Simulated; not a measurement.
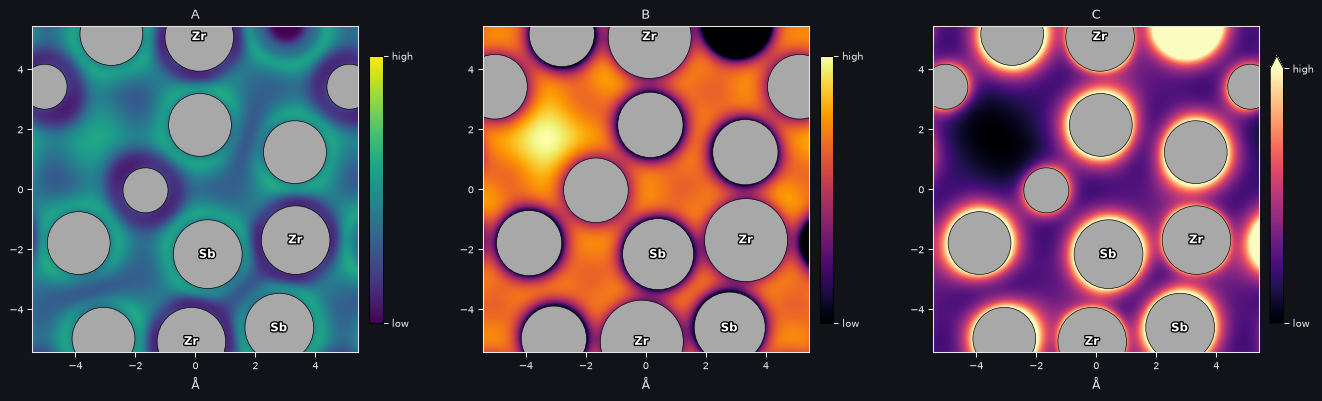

Zr$_{5}$Sb$_{3}$: 3 fields on the (111) plane of the conventional cell, with unlabelled colour scales. Grey discs cover the atomic cores.

Space group P6₃/mcm; a cell that goes back to a database of computed crystals (as listed there, or changed since), not necessarily the ambient phase.

Computed with an electronic-structure code, DFT PBEsol, scalar-relativistic, plane waves, PAW.

```
Zr Sb
1.0
     8.40379    0.00000    0.00000
    -4.20189    7.27789    0.00000
     0.00000    0.00000    5.71324
Zr Sb
10 6
Direct
  0.25302 0.00000 0.25000
  0.25302 0.25302 0.75000
  0.00000 0.74698 0.75000
  0.00000 0.25302 0.25000
  0.74698 0.74698 0.25000
  0.74698 0.00000 0.75000
  0.33333 0.66667 0.00000
  0.66667 0.33333 0.50000
  0.66667 0.33333 0.00000
  0.33333 0.66667 0.50000
  0.61225 0.00000 0.25000
  0.61225 0.61225 0.75000
  0.00000 0.38775 0.75000
  0.00000 0.61225 0.25000
  0.38775 0.38775 0.25000
  0.38775 0.00000 0.75000
```

Question: Which field does each panel show? The fields are: electron localisation function, electrostatic potential energy of an electron and valence pseudo-density.

Answer: Panel A: electron localisation function. Panel B: electrostatic potential energy of an electron (low next to the atoms, rising into the space between them). Panel C: valence pseudo-density. From the grid: Zr–Sb (2.97 Å): the density is about 0.25 e/Å³ at the midpoint; the ELF is about 0.30 at the midpoint.

Time and hardware: the PBEsol cell relaxation behind this (16 atoms in its input) took 4.4 min of wall time on 4 threads of Arm Neoverse N1, with a peak memory of 1.9 GiB. The command was `dft run input.yaml --threads 4 --pin off --max-ram 10240MiB --backend cpu --events-out ev --progress --plain --runs-dir out`. The host was shared, so the time is rough. The program was a development build.
